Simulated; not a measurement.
**CrCl$_{3}$ (slab): density, localisation and related maps**

```yaml
crystal:
  lattice:
    - [5.96253, 0.00000, 0.00000]
    - [-2.98127, 5.16370, 0.00000]
    - [0.00000, 0.00000, 31.32347]
  atoms:
    - { symbol: Cl, position: [0.02118, 0.33334, 0.45731] }
    - { symbol: Cl, position: [0.66666, 0.68785, 0.45731] }
    - { symbol: Cl, position: [0.31215, 0.97882, 0.45731] }
    - { symbol: Cr, position: [0.33333, 0.66667, 0.50000] }
    - { symbol: Cr, position: [0.00000, 0.00000, 0.50000] }
    - { symbol: Cl, position: [0.66667, 0.97882, 0.54269] }
    - { symbol: Cl, position: [0.02118, 0.68785, 0.54269] }
    - { symbol: Cl, position: [0.31215, 0.33333, 0.54269] }
```

Spin-polarised.

Method: DFT PBE+D3(BJ), scalar-relativistic, plane waves, PAW.

In a PAW calculation such maps are meaningful between the atoms, not at the nuclei.

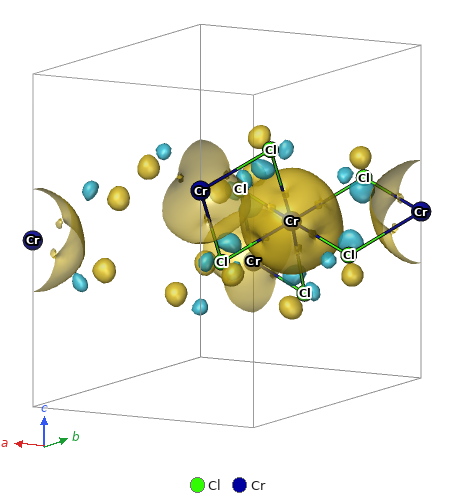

Figure 1. Isosurfaces of the spin density (up minus down) at +0.03 (yellow) and −0.03 e/Å³ (cyan), seen at an oblique angle. Sticks mark near contacts.

> Where is the spin, and how is it ordered?

The spin density sits on Cr: +2.6 μB (×2) in one cell of 8 atoms: parallel moments (a ferromagnetic arrangement) in this solution. The cell of the calculation (8 atoms) carries 6.0 μB of net spin moment.

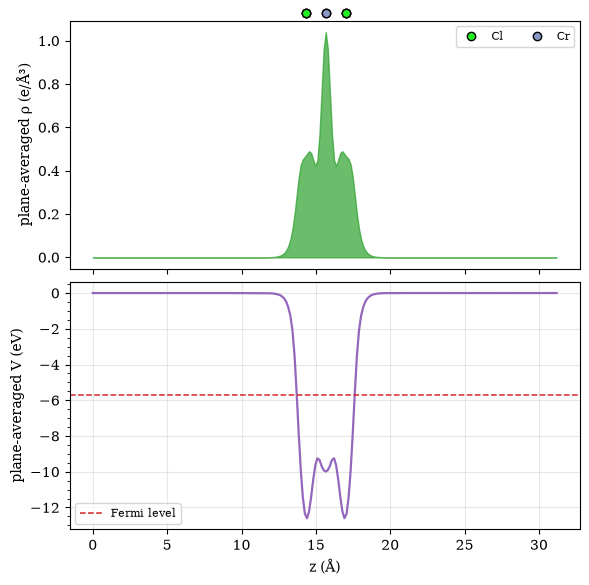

Figure 2. Plane average of the electrostatic potential (local pseudopotential plus Hartree) felt by an electron and of the valence charge density (pseudo) across the slab. Circles mark the heights of the atoms.

> How far above the Fermi level of the calculation is the vacuum level?

5.7 eV. The slab has a gap, so the Fermi level lies inside it and this isn't a work function in the metallic sense.

> How thick is the slab, and how wide the vacuum?

The outermost nuclei are 2.7 Å apart, in 3 atomic planes; the empty part of the cell is 28.6 Å wide.

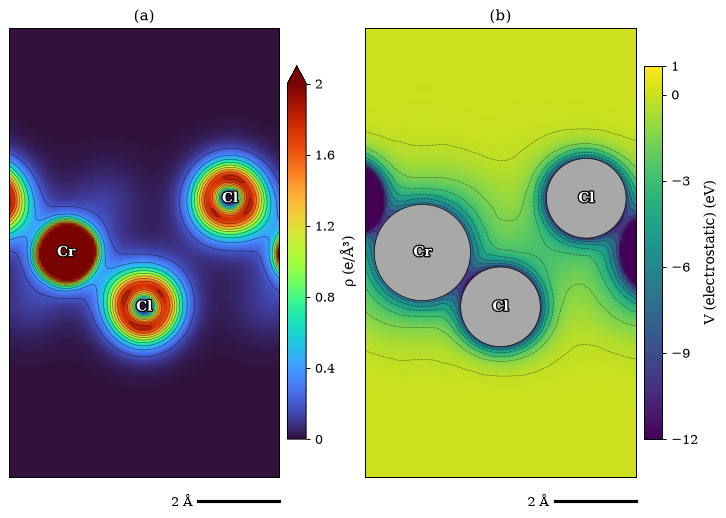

Figure 3. (a) valence charge density (pseudo); (b) electrostatic potential (local pseudopotential plus Hartree) felt by an electron on the (100) plane of the calculation cell, a cut from vacuum to vacuum. Grey discs cover the atomic cores in the potential map.

> Interpret the plot.

The section cuts through Cl and Cr sites. Cr–Cl (2.35 Å): the density is about 0.5 e/Å³ at the midpoint. The density dies away to nearly zero in the vacuum. Outside the cores the potential energy rises away from the atoms and is highest in the vacuum; its zero is arbitrary.

Cost: a run of the PBE+D3(BJ) cell relaxation behind this (8 atoms in its input) took 94 s (wall time) on 4 threads of Intel Xeon Platinum 8488C (Sapphire Rapids), with a peak memory of 2 GiB. The command was `dft run input.yaml --threads 4 --pin off --max-ram 10240MiB --backend cpu --events-out ev --progress --plain --runs-dir out`. The host was shared with other jobs. The program was a development build.
